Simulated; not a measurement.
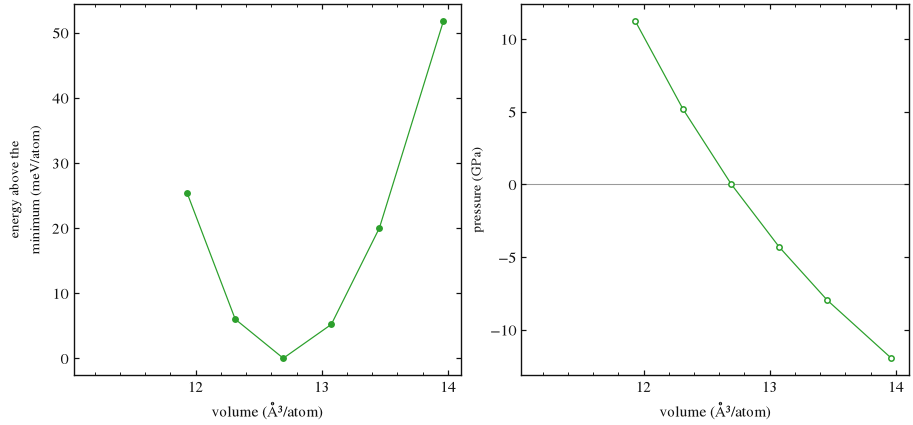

Plotted: energy above the minimum and pressure against volume for ZnIn₂O₄, space group Fd-3m (No. 227).

Cell as given: a = 6.311 Å, b = 6.311 Å, c = 6.311 Å, α = 60.00°, β = 60.00°, γ = 60.00°; 14 atoms.

Method: third-order Birch-Murnaghan fit to density functional energies at scaled volumes of the given relaxed cell, shape and atoms relaxed at each volume (as far as symmetry leaves them free); energies count from the fitted minimum; plane waves with PAW datasets, Γ-centred k mesh. Level: r2SCAN, no spin polarisation.

- wave cutoff: 500 eV
- k mesh: 6×6×6
- occupations: Gaussian
- smearing width: 0.02 eV

The points at volume 11.172 Å³/atom and 11.553 Å³/atom are left out of the plot. What values does the calculation give there?

| volume (Å³/atom) | energy above the minimum (meV/atom) | pressure (GPa) |
| --- | --- | --- |
| 11.172 | 114.1 | 27.01 |
| 11.553 | 60.3 | 18.45 |

Wall times with 14 atoms in the input, where recorded: r2SCAN relaxation (7 runs), 60 to 75 s each; r2SCAN cell relaxation, 1.7 min. They ran on 4 threads of Intel Xeon at 2.5 GHz (Skylake/Cascade Lake). This isn't a like-for-like benchmark. The hosts were shared, so the times are rough. The program was a development build.
